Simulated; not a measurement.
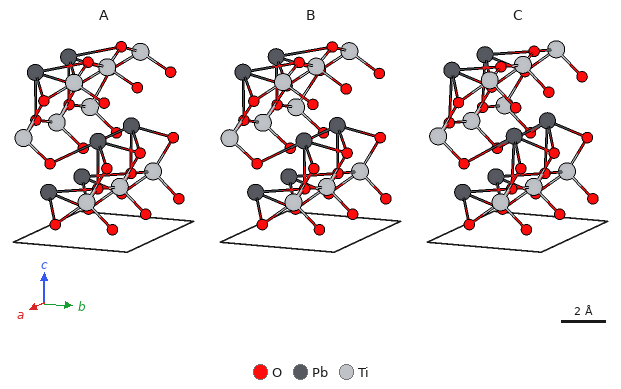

3 geometries from one constrained relaxation of a slab of composition TiPbO$_{3}$ (cut from the P4mm phase), in shuffled order. A ball-and-stick model of the 2 × 1 repeat of the cell, outlined in the plane, without the vacuum (origin shifted), seen slightly off an axis.

Case: clean slab, lower half held. The slab is the (1 0 1) face of TiPbO3. 7 atoms are held fixed.

Method: DFT PBEsol, scalar-relativistic, plane waves, PAW. Settings: plane-wave cutoff 420 eV; k-point mesh 7 × 5 × 1; occupations gaussian; smearing width 0.05 eV; no spin polarisation; dipole correction; atoms relaxed in a fixed cell; force threshold 0.03 eV/Å; at most 70 steps.

Q: Order the frames from highest to lowest energy.

A: C, A, B. They are steps 0, 2, 8, at +1.161 eV per cell of the calculation, +73.3 meV per cell of the calculation relative to the last. Over 8 geometry steps the energy falls by 1.161 eV per cell of the calculation. Largest force component: 3.2 eV/Å at the start, 0.0057 eV/Å at the end. An O atom moves most: 0.35 Å at 49° to the normal (+c side). By element the largest moves are O 0.35 Å, Pb 0.28 Å, Ti 0.12 Å. The lattice vectors keep their values. Some distances before and after: O–Pb 2.497 → 2.908 Å, O–Pb 2.497 → 2.806 Å, O–Pb 2.782 → 2.506 Å, O–Ti 1.967 → 2.215 Å. Bond angles that change, for instance: O–Ti–O 100.9° → 113.5°, O–Ti–O 87.9° → 98.6°, Ti–O–Ti 158.2° → 147.6°.

A run of the PBEsol relaxation behind this (15 atoms in its input) took 3.5 min of wall time on 2 threads of Intel Xeon 6975P-C (Granite Rapids), with a peak memory of 1.2 GiB. Launch command: `dft run input.yaml --threads 2 --pin off --max-ram 5120MiB --backend cpu --events-out ev --progress --plain --runs-dir out`. The host was shared, so the time is rough. The program was a development build.
